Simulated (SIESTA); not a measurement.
**A series of single points on CuPd**

System: CuPd (Cmmm, 2 atoms in the cell).
Method: Kohn-Sham DFT of a periodic cell, PBEsol, PseudoDojo 0.4 standard, converted to PSML, no spin polarisation (SIESTA 5.4.2).

The 7 runs differ only in the geometry, by an even scaling of the cell at fixed fractional positions. The structure derives from a Materials Project entry.

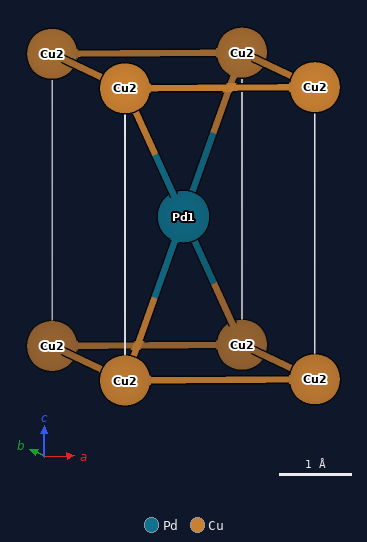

Figure 1. The structure of run 4 (ball-and-stick view of the cell of the calculation, seen slightly off an axis; atoms are numbered from 1 in the order of the input). An atom can appear more than once, as a periodic image.

**Input of run 4**
```
SystemName                      CuPd
SystemLabel                     CuPd
NumberOfSpecies                 2
NumberOfAtoms                   2
%block ChemicalSpeciesLabel
  1  46 Pd
  2  29 Cu
%endblock ChemicalSpeciesLabel

LatticeConstant                 1.0 Ang
%block LatticeVectors
     1.5173270000    -2.1969700000     0.0000000000
     1.5173270000     2.1969700000     0.0000000000
     0.0000000000     0.0000000000     4.1879990000
%endblock LatticeVectors
AtomicCoordinatesFormat         Fractional
%block AtomicCoordinatesAndAtomicSpecies
     0.5000000000     0.5000000000     0.5000000000  1  Pd
     0.0000000000     0.0000000000     0.0000000000  2  Cu
%endblock AtomicCoordinatesAndAtomicSpecies

%block kgrid.MonkhorstPack
   11   0   0  0.0
    0  11   0  0.0
    0   0   7  0.0
%endblock kgrid.MonkhorstPack
XC.Functional                   GGA
XC.Authors                      PBEsol
PAO.BasisSize                   DZP
PAO.EnergyShift                 0.003 Ry
Mesh.Cutoff                     800 Ry
OccupationFunction              FD
ElectronicTemperature           0.05 eV
MaxSCFIterations                120
SCF.MustConverge                false
SCF.Mixer.Method                Pulay
SCF.Mixer.Weight                0.25
SCF.Mixer.History               8
SCF.DM.Tolerance                5.0e-05
SCF.H.Tolerance                 1.0e-03 eV
WriteForces                     true
Charge.Mulliken                 end
Charge.Hirshfeld                end
Charge.Voronoi                  end
SaveRho                         true
SaveElectrostaticPotential      true
%block PAO.Basis
  Pd 5
  n=4 0 2
    2.827 0.000
  n=5 0 2
    8.651 0.000
  n=4 1 2
    3.241 0.000
  n=5 1 1
    8.651
  n=4 2 2
    5.842 0.000
  Cu 5
  n=3 0 2
    2.374 0.000
  n=4 0 2
    7.224 0.000
  n=3 1 2
    2.662 0.000
  n=4 1 1
    7.224
  n=3 2 2
    4.908 0.000
%endblock PAO.Basis
```

Command:
```bash
siesta CuPd.fdf > CuPd.out 2>&1
```

Lattice vectors (Å) and fractional positions of run 4:
```
   1.517327   -2.196970    0.000000
   1.517327    2.196970    0.000000
   0.000000    0.000000    4.187999
Pd  0.500000  0.500000  0.500000
Cu  0.000000  0.000000  0.000000
```

Run 3 has the same physical settings and fractional positions; its lattice vectors (Å) are:
```
   1.507143   -2.182225    0.000000
   1.507143    2.182225    0.000000
   0.000000    0.000000    4.159891
```

**Results, with one run withheld**

```tsv
run	volume per atom (Å³)	free energy per atom, from the lowest run given (meV)	pressure (GPa)
1	13.123	0.00	1.85
2	13.402	0.14	−1.95
3	13.682	?	?
4	13.961	18.25	−8.09
5	14.240	34.58	−10.61
6	14.519	55.17	−12.93
7	14.798	79.43	−14.82
```

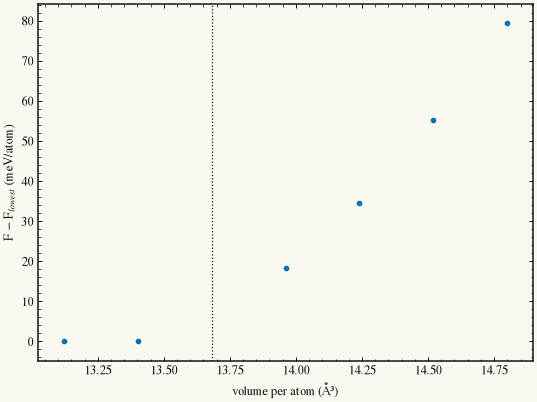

Figure 2. Free energy per atom of the runs given; the dotted line marks run 3.

What should run 3 give?

A cubic polynomial in V^(−2/3) (the Birch–Murnaghan form), fitted to the 6 runs given, misses them by at most 0.06 meV per atom. With x = V^(−2/3) − 0.17227 Å⁻², it reads F = 19.467 − 6359.9 x + 4.9088e+05 x² + 1.5234e+06 x³ (meV per atom). At run 3 it gives 6.50 meV per atom, and the run itself gives 6.54. The slope of the fit gives a pressure −dF/dV of −5.24 GPa there, and the run prints −5.29 GPa. The two needn't agree exactly: the fit is approximate, and the printed stress carries an error of its own. The fit has its minimum at 13.253 Å³ per atom, where V d²F/dV² gives 178 GPa. Cell shape and fractional positions are held, so this is the stiffness under even scaling; the relaxed bulk modulus wasn't computed.

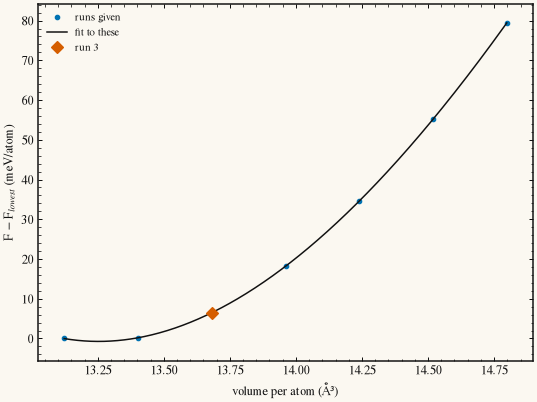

Figure 3. The fit and the withheld run.

**Some lines of the output (run 3)**
```
[...]
outcell: Cell volume (Ang**3)        :     27.3631
stepf: Fermi-Dirac step function
siesta: Etot    =     -8749.090276
siesta: FreeEng =     -8749.118038
        iscf     Eharris(eV)        E_KS(eV)     FreeEng(eV)     dDmax    Ef(eV) dHmax(eV)
siesta: E_KS(eV) =            -8824.3835
siesta: E_KS - E_eggbox =     -8824.3835
siesta: Etot    =     -8824.383519
siesta: FreeEng =     -8824.393025
siesta:         Fermi =      -5.405353
siesta: Cell volume =         27.363141 Ang**3
    Orbital volume contribution        =           2.217956 eV
```

Notes: Points of doubt noted for this run: mulliken charges of long orbitals. With a small basis of atomic orbitals these values can differ much from converged plane-wave results.

Timing: 7 timed runs behind this (PBEsol single point; inputs of 2 atoms) took 80 to 87 s of wall time each (median 82 s), on one thread of Arm Neoverse V1. Launch command of the longest: `siesta < CuPd.fdf > CuPd.out 2>&1`. The hosts were shared with other jobs, which can slow a run.
